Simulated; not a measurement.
# Run report: Y₂Mo₂O₇, band-structure calculation (part 1 of 2)

System: Y₂Mo₂O₇ (I4₁/a, 22 atoms in the cell).
Method: DFT PBE+U, scalar-relativistic, plane waves, PAW, Ueff = 4.4 eV on Mo d, spin-polarised.

The structure derives from an entry of the Crystallography Open Database. Figures and captions count atoms from 1; the log counts them from 0 in places.

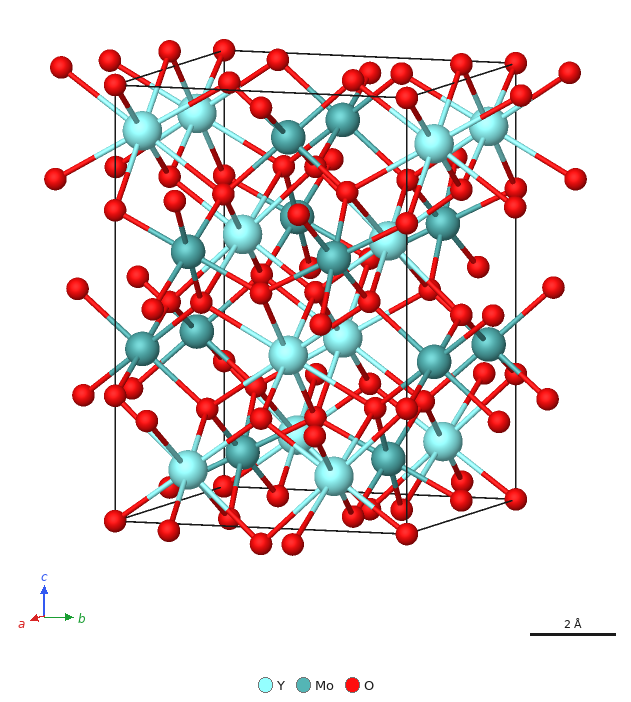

**Figure 1.** The structure as given in the input (ball-and-stick view of the cell 2 times as large as that of the calculation, set on its symmetry axes, seen slightly off an axis; bonded neighbours outside the cell are drawn too).

**Input file**
```yaml
crystal:
  lattice:
    - [0.0, 5.172615899, 5.1865579287]
    - [5.1865579287, 0.0, 5.1865579287]
    - [5.1865579287, 5.172615899, 0.0]
  atoms:
    - { symbol: "Y", position: [0.125, 0.125, 0.125] }
    - { symbol: "Y", position: [0.625, 0.125, 0.125] }
    - { symbol: "Y", position: [0.125, 0.125, 0.625] }
    - { symbol: "Y", position: [0.125, 0.625, 0.125] }
    - { symbol: Mo, position: [0.625, 0.625, 0.625], spin: 1.28 }
    - { symbol: Mo, position: [0.125, 0.625, 0.625], spin: 1.28 }
    - { symbol: Mo, position: [0.625, 0.625, 0.125], spin: 1.28 }
    - { symbol: Mo, position: [0.625, 0.125, 0.625], spin: 1.28 }
    - { symbol: O, position: [0.0, 0.0, 0.0] }
    - { symbol: O, position: [0.25, 0.25, 0.25] }
    - { symbol: O, position: [0.5239221248, 0.969040755, 0.9579153043] }
    - { symbol: O, position: [0.7126895413, 0.2873104587, 0.7126895413] }
    - { symbol: O, position: [0.9579153043, 0.549121816, 0.5239221248] }
    - { symbol: O, position: [0.2873104587, 0.7126895413, 0.2873104587] }
    - { symbol: O, position: [0.9626895413, 0.5373104587, 0.9626895413] }
    - { symbol: O, position: [0.700878184, 0.7260778752, 0.280959245] }
    - { symbol: O, position: [0.5373104587, 0.9626895413, 0.5373104587] }
    - { symbol: O, position: [0.280959245, 0.2920846957, 0.700878184] }
    - { symbol: O, position: [0.7260778752, 0.280959245, 0.2920846957] }
    - { symbol: O, position: [0.969040755, 0.9579153043, 0.549121816] }
    - { symbol: O, position: [0.2920846957, 0.700878184, 0.7260778752] }
    - { symbol: O, position: [0.549121816, 0.5239221248, 0.969040755] }
basis:
  ecutwfc: 420
  ecutrho_ratio: 4
kpoints:
  mp_grid: { grid: [4, 4, 4] }
  band_path:
    path:
      - [[0.0, 0.0, 0.0], [0.5, 0.5, 0.0], [0.25, 0.5, -0.25], [0.0, 0.5, 0.0], [0.0, 0.0, 0.0], [-0.5, 0.0, -0.5], [-0.37567475, 0.24865051, -0.37567475]]
      - [[0.37567475, 0.75134949, 0.37567475], [0.0, 0.0, 0.0]]
      - [[0.5, 0.5, 0.0], [0.5, 0.75134949, 0.25134949]]
      - [[-0.25134949, 0.24865051, -0.5], [-0.5, 0.0, -0.5]]
    npoints: 10
hamiltonian:
  xc: pbe
  hubbard: { sites: [{ species: Mo, l: d, u_eff: 4.4 }] }
scf:
  occupations: { method: gaussian, width: 0.05 }
  lower_state_search: "off"
  n_extra_bands: 66
output:
  forces: true
  stress: true
  eigenvalues: true
  populations: true
  hubbard: { sites: [{ species: Mo, l: d }] }
  dos: { projected: true, de: 0.02, nscf_kmesh: { grid: [6, 6, 6] } }
  bader: false
magnetization:
  spin_polarized: true
checkpoint:
  read: start.run
  write: ck
  compress: false
  write_wavefunctions: false
  write_every: 100000
```

Launched with:
```bash
dft run input.yaml --threads 8 --pin off --max-ram 22528MiB --backend cpu --events-out ev --progress --plain --runs-dir out
```

**Output**
```
Y: projections on atomic orbitals take those of the free atom [Ar 3d10] 4s2 4p6 4d1 5s2, of charge +0.00 (hamiltonian.pseudopotentials.projection_atoms); the dataset's partial waves leave at most 3.7e-6 of an orbital's norm unspanned inside its sphere
Mo: projections on atomic orbitals take those of the free atom [Ar 3d10] 4s2 4p6 4d5 5s1, of charge +0.00 (hamiltonian.pseudopotentials.projection_atoms); the dataset's partial waves leave at most 6.0e-6 of an orbital's norm unspanned inside its sphere
O: projections on atomic orbitals take those of the free atom [He] 2s2 2p4, of charge +0.00 (hamiltonian.pseudopotentials.projection_atoms); the dataset's partial waves leave at most 1.9e-8 of an orbital's norm unspanned inside its sphere
scf.n_extra_bands = 66 over 92 filled bands (N_el = 184.0): the run solves 158 bands
Engine: dft, aarch64-unknown-linux-gnu
Pseudopotentials: kind: paw
Pseudopotential: Y, paw, valence charge 11, recommended cutoff 420 eV (normal), Y.paw
Pseudopotential: Mo, paw, valence charge 14, recommended cutoff 420 eV (normal), Mo.paw
Pseudopotential: O, paw, valence charge 6, recommended cutoff 420 eV (normal), O.paw
Functional definition: PBE
  parameter kappa = 0.804
  parameter beta = 0.06672455060314922
  exchange = pbe_x(kappa = kappa, mu = beta*pi^2/3)
  correlation = pbe_c(beta = beta)
Crystal: 22 atoms, lattice volume = 278.291 Å³
Basis set: ecut = 420 eV, 5521 PW (Γ), exchange–correlation on 100×100×100 points (8 copies of the dense FFT grid, shifted against one another)
Bands: 158, of which v1, the nominal top of the filled ones, is band 92 counted from 1 (91 counted from 0)
Symmetry: 8 space group operations
Space group: I41/a (ITA 88), of the structure as read, at distance tolerance 6.5e-5 Å
Magnetic group: BNS 88.81 (UNI 741), of the structure as read, at distance tolerance 6.5e-5 Å
k-points: 14 of 64
Non-local potential: Y, projectors of the file, l = 0: 3, l = 1: 2, l = 2: 2, l = 3: 1
Non-local potential: Mo, projectors of the file, l = 0: 3, l = 1: 2, l = 2: 2, l = 3: 1
Non-local potential: O, projectors of the file, l = 0: 2, l = 1: 2, l = 2: 1
PAW form: soft (Blöchl's): semilocal exchange-correlation on the pseudo side does not see the compensation charge
PAW one-centre angular grid: Y, 590 points (default); XC on 64 Gauss nodes
PAW one-centre angular grid: Mo, 590 points (default); XC on 64 Gauss nodes
PAW one-centre angular grid: O, 110 points (default); XC on 64 Gauss nodes
Initial density: read from a saved state, or passed on in memory by an earlier SCF of this step, an earlier step, the calling program or the single point that the run made first
Starting moments: Σ|m| = 5.12 μB on 4 of 22 sites; this step starts from the density that it was given
Initial wavefunctions: pseudopotential atomic-orbital guess
Functional: x = pbe(κ = 0.804, μ = 0.2195149727645171), c = pbe(β = 0.06672455060314922)
iter 1 solved again at ethr=6.54e-8 eV; its pass at ethr=3.10e-3 eV (dr2=1.20e-4 eV) is discarded
SCF iter   1: F=—  HF=-43170.660373 eV  |F-HF|=—  |Δ(HF+E_count)|=         —  Δρ=5.82e-7 (↑5.82e-7 ↓4.23e-7)  dr2=2.14e-9  dr2_m=1.14e-10  M=8.000 μB ∫|m|=8.425 μB  β_m=0.30  ethr=6.54e-8  ⟨swp⟩=3.8  Hψ=29493  notcnv=0
eigensolver tolerance schedule: the retry pair's looser diagonalisation over-reported the residual by 56117.58 of it (diagonalisation noise at an unbounded share of the residual, at the tolerance the schedule requests for it); recorded, not acted on — ethr = c·dr2/N_el stays at c = 1.0e-1
preconditioner: auto → Resta (q_TF=auto, 2.547 Å⁻¹)  ε∞=3.3  [insulator: Δε(μ)=1.167 eV  Ē_g=17.734 eV  σ=0.050 eV  W_gap=1.00  n_scr=64 (ndim 8)  ℏωp=26.7 eV  f_vac=0.026  D(μ)=0.00/eV (n_scr^D=0)  ε∞_Penn≈3.3]
spin=Collinear: Resta preconditioning applied to the charge; magnetization (m = ρ↑ − ρ↓) channel mixes plain (no charge-response kernel on spin).
SCF iter   2: F=—  HF=-43170.659975 eV  |F-HF|=—  |Δ(HF+E_count)|=   3.98e-4  Δρ=4.56e-7 (↑4.56e-7 ↓3.00e-7)  dr2=1.16e-9  dr2_m=5.92e-11  M=8.000 μB ∫|m|=8.425 μB  β_m=0.26  ethr=1.17e-12  ⟨swp⟩=8.4  Hψ=17955  notcnv=0
SCF iter   3: F=-43170.659975 eV  HF=-43170.659975 eV  |F-HF|=6.55e-11  |Δ(HF+E_count)|=  1.02e-10  Δρ=3.28e-7 (↑3.28e-7 ↓1.71e-7)  dr2=3.99e-10  dr2_m=5.00e-11  M=8.000 μB ∫|m|=8.425 μB  ethr=1.00e-12  ⟨swp⟩=1.0  Hψ=8984  notcnv=0
SCF 1 converged in 3 iterations: F = -43170.659975 eV  dr2 = 3.99e-10
  greatest PAW one-centre occupation: 0.998 electrons in one spin orbital (limit 2), on the Mo atom at site 7 (counted from 0), in its partial waves of l = 0
NSCF: frozen V_eff on 94 k-points
NSCF: frozen V_eff on 36 k-points
SCF converged after 3 iterations
Magnetization: 8.0000 μB (96.0000 up, 88.0000 down)
Absolute magnetization: 8.4430 μB (∫|ρ↑−ρ↓|, with the PAW one-centre terms)
Spin contamination: 0.0757 ħ² per cell (⟨S²⟩ above its minimum at these occupations)
Per-site moments (μB) at R_I (Å): [(0.0071736184988772074, 0.9255818996899422), (0.007173618498877487, 0.9255818996899422), (0.007173618498877434, 0.9255818996899422), (0.007173618498877222, 0.9255818996899422), (1.1647509539442265, 0.8309285344555548), (1.1647509539442253, 0.8309285344555548), (1.1647509539442262, 0.8309285344555546), (1.164750953944226, 0.8309285344555548), (-0.0003272051454994027, 0.9255818996899422), (-0.00032720514549950655, 0.9255818996899422), (0.001517351992562407, 0.8309285344555554), (0.0007340250355136042, 0.8439131850907415), (0.0015173519925621587, 0.8309285344555548), (0.0007340250355133874, 0.8439131850907416), (0.0007340250355133913, 0.8439131850907415), (0.0015173519925621823, 0.8309285344555546), (0.0007340250355135104, 0.8439131850907411), (0.0015173519925621365, 0.8309285344555548), (0.0015173519925622953, 0.8309285344555548), (0.0015173519925623469, 0.8309285344555549), (0.0015173519925621444, 0.8309285344555548), (0.001517351992562143, 0.8309285344555551)]
Free energy (F): -43170.659975 eV
Harris-Foulkes:  -43170.659975 eV  (|F-HF|=6.55e-11)
Internal energy: -43170.659975 eV  (E = F + TS)
E sigma→0 (E₀):  -43170.659975 eV
Fermi energy:    11.785277 eV
--- Per-component energies (eV) ---
  E_band       = -943.520027
  E_kinetic    = 5430.880164
  E_local      = -11206.955842  (includes V_loc(G=0)·N_el)
  E_nonlocal   = 1435.577499
  E_hartree    = 3862.156280
  E_xc         = -2463.411347
  E_vxc        = -3033.997777  (∫ρ·V_xc dr)
  E_hubbard    = 13.488176  (on-site DFT+U / exact-exchange correction)
  E_vhub       = -8.959680  (the Hubbard potential's part of the band-sum identity)
  E_paw        = -26317.337893  (= ΣΔE_a)
  E_vpaw       = -1284.411720  (= ΣTr[D̂ρ^β])
  E_aug_tail   = 0.035018  (compensation charges beyond the density's cutoff)
  E_ewald      = -13925.092030
  E_smearing   = -0.000000  (= −TS)
  E_closure    = 0.000000  (closes the sum)
  Σ components = -43170.659975   (vs F -43170.659975, Δ=0.00e0)
--- Forces (eV/Å), atoms counted from 1 ---
  atom   1  Y     -0.00000000     0.00000000    -0.00000000
  atom   2  Y      0.00000000     0.00000000     0.00000000
  atom   3  Y     -0.00000000     0.00000000     0.00000000
  atom   4  Y     -0.00000000     0.00000000    -0.00000000
  atom   5  Mo     0.00000000    -0.00000000     0.00000000
  atom   6  Mo     0.00000000    -0.00000000     0.00000000
  atom   7  Mo     0.00000000    -0.00000000     0.00000000
  atom   8  Mo     0.00000000    -0.00000000     0.00000000
  atom   9  O      0.00000000     0.00000000     0.00000000
  atom  10  O      0.00000000    -0.00000000    -0.00000000
  atom  11  O     -0.00566686     0.00742537    -0.00378966
  atom  12  O      0.00000000    -0.00467661     0.00000000
  atom  13  O      0.00566686     0.00742537     0.00378966
  atom  14  O     -0.00000000     0.00467661    -0.00000000
  atom  15  O      0.00000000    -0.00467661     0.00000000
  atom  16  O      0.00378966     0.00742537    -0.00566686
  atom  17  O      0.00000000     0.00467661    -0.00000000
  atom  18  O     -0.00378966     0.00742537     0.00566686
  atom  19  O      0.00566686    -0.00742537     0.00378966
  atom  20  O      0.00378966    -0.00742537    -0.00566686
  atom  21  O     -0.00566686    -0.00742537    -0.00378966
  atom  22  O     -0.00378966    -0.00742537     0.00566686
  max |Σ_I F_I| component: 6.94e-18 eV/Å
--- Stress (GPa, compression-positive) ---
        0.011237      -0.000000       0.000001
       -0.000000       0.023222      -0.000000
       -0.000001      -0.000000       0.011237
  P = ⅓ Tr σ = 0.0152 GPa (0.152 kbar)
--- Band table (eV; the first three rows and the last of 28) ---
  k-point 0 ↑: bands = ["-51.0242", "-51.0149", "-51.0149", "-51.0149", "-30.3057", "-30.2545", "-30.2543", "-30.2543", "-25.3272", "-25.3005", "-25.2798", "-25.2798", "-25.2086", "-25.1939", "-25.1663", "-25.1663", "-24.9934", "-24.9455", "-24.9428", "-24.9428", "-11.4981", "-10.5926", "-10.5905", "-10.5905", "-10.5833", "-10.5808", "-10.2152", "-10.2152", "-10.2148", "-10.1930", "-10.1930", "-10.1928", "-7.4210", "-6.8257", "-6.7596", "-6.7596", "-6.5217", "-6.4808", "-6.4246", "-5.8297", "-5.8133", "-5.7725", "-5.7276", "-5.7276", "-5.6375", "-4.6445", "4.3953", "4.3986", "4.3986", "4.6955", "4.7981", "4.8535", "4.8535", "5.4360", "5.5053", "5.5053", "6.3779", "6.5413", "6.8731", "6.8731", "6.9564", "7.2772", "7.3171", "7.3171", "7.3539", "7.7123", "7.7192", "7.7192", "7.9486", "7.9486", "8.1642", "8.3989", "8.4176", "8.4176", "8.4855", "8.5055", "8.5055", "8.7566", "8.8092", "8.8704", "8.8704", "8.9125", "9.0342", "9.0361", "9.0361", "9.6243", "9.6693", "9.6693", "9.6694", "9.6694", "9.7369", "9.8108", "9.9752", "10.1024", "10.6983", "10.6983", "12.3673", "12.8008", "13.0489", "13.0489", "14.7049", "14.7545", "15.1349", "15.1445", "15.1445", "15.6146", "15.6674", "15.7045", "15.7045", "16.0887", "16.1952", "16.8098", "16.8098", "16.8803", "17.4761", "17.5800", "17.6629", "17.6629", "17.6899", "17.9015", "18.2182", "18.2182", "18.2478", "18.3364", "18.4684", "18.4684", "18.5207", "18.8127", "19.2557", "19.2557", "19.2982", "19.6665", "19.6665", "19.6917", "21.0530", "22.3927", "22.4017", "22.8304", "22.8304", "22.8676", "23.7902", "23.7925", "23.7925", "24.2599", "24.2599", "24.3672", "25.0459", "25.0459", "25.0964", "25.5141", "25.5558", "25.5946", "25.5946", "25.6369", "25.6369", "26.2369", "26.2796", "26.9649"]
```

The run behind this (22 atoms in its input, 3 SCF iterations) took 2.8 min on 8 threads of Arm Neoverse N1, with a peak memory of 6 GiB. The host was shared, and the program was a development build.
